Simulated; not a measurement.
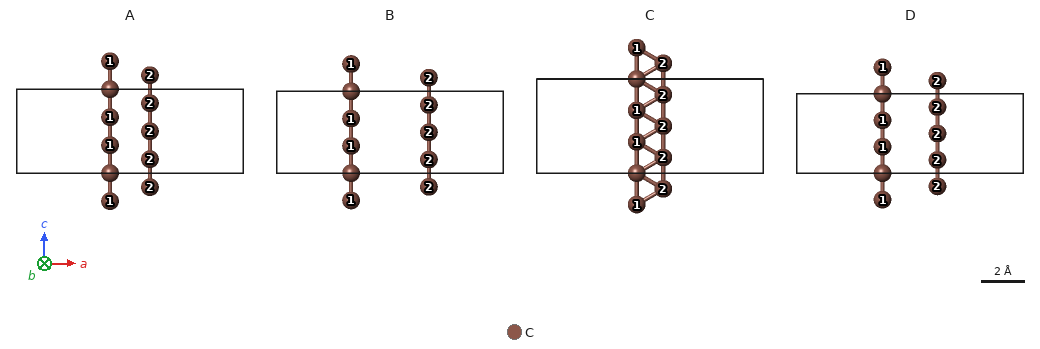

4 geometries from one relaxation of a wire of composition C, in shuffled order. A ball-and-stick model of the 3 repeat of the cell, with the vacuum cut short, seen along the b axis.

Case: strip chain of atoms.

Theory: DFT PBE, scalar-relativistic, plane waves, PAW. Settings: plane-wave cutoff 420 eV; k-point mesh 1 × 1 × 43; occupations gaussian; smearing width 0.05 eV; collinear spin; cell relaxed at fixed a, b, alpha, beta, gamma; force threshold 0.01 eV/Å; at most 45 steps.

Question: Put them in the order of the run, from the start to the converged end.

Answer: C, A, D, B. They are steps 0, 3, 5, 15, at +4.503 eV per cell of the calculation, +1.642 eV per cell of the calculation, +0.331 eV per cell of the calculation relative to the last. After 13 accepted moves (15 points after the start) the energy has fallen by 4.503 eV per cell of the calculation. The largest force component goes from 7.9 to under 0.0001 eV/Å. At 2 points the geometry stayed and the basis and grid were re-selected for the new cell (energy shift of 3.0 meV per cell of the calculation at most each time). The largest moves relative to the structure's centre, 1.20 Å, are those of C1 and C2. Along the periodic axis the drawn cell goes c 4.426 → 3.848 Å (−13.1 %). Among the contacts that change: C1–C2 1.454 → 3.714 Å, C1–C1 1.475 → 1.283 Å. Near contacts open: C1–C2 (1.45 → 3.71 Å). The program noted that the starting moments weren't kept. The run may lie on a higher electronic state than the lowest, so the end point isn't shown to be the ground-state structure.

Limits of the set-up: the k-point mesh may be coarse for a cell with partly filled bands.

Cost: a run of the PBE cell relaxation behind this (2 atoms in its input) took 84 s on 2 threads of Arm Neoverse N1, with a peak memory of 0.38 GiB. Launch command: `dft run input.yaml --threads 2 --pin off --max-ram 5120MiB --backend cpu --events-out ev --progress --plain --runs-dir out`. The host was shared with other jobs. The program was a development build.
